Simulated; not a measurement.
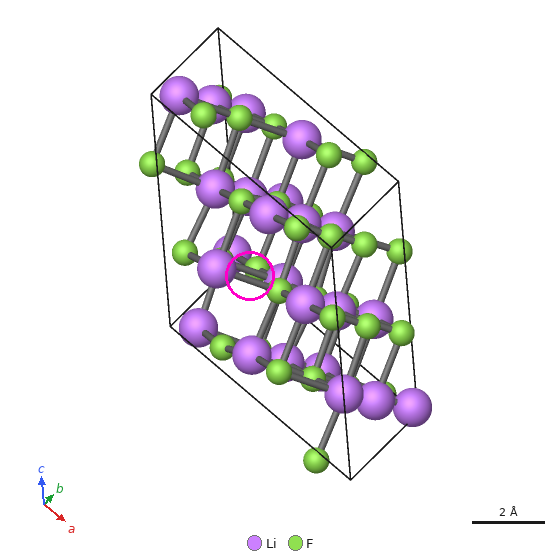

Ball-and-stick model, viewed slightly off an axis. The supercell is outlined; an atom on or near a face, edge or corner is repeated at each equivalent position. The host is LiF, in a cell of 40 sites, and the cell carries a charge of -1. A ring marks the defect's site.

### Where does the cell differ from the host, and how?

A lithium vacancy. Around the empty site lie six F at about 2.1 to 2.2 Å.

Theory: DFT PBE, scalar-relativistic, plane waves, PAW. Numerical settings: a kinetic-energy cutoff of 420 eV, a 2×2×2 sampling of the Brillouin zone, Gaussian smearing of 0.01 eV, collinear spins.

### Is there a net spin in the supercell?

No net moment in this solution.

The atoms were relaxed in the host's cell with DFT PBE, scalar-relativistic, plane waves, PAW.

The PBE relaxation behind this (39 atoms in its input) needed 47 s (wall time) on 4 threads of Arm Neoverse N1, with a peak memory of 1.3 GiB. The machine was shared with other jobs. The program was a development build.
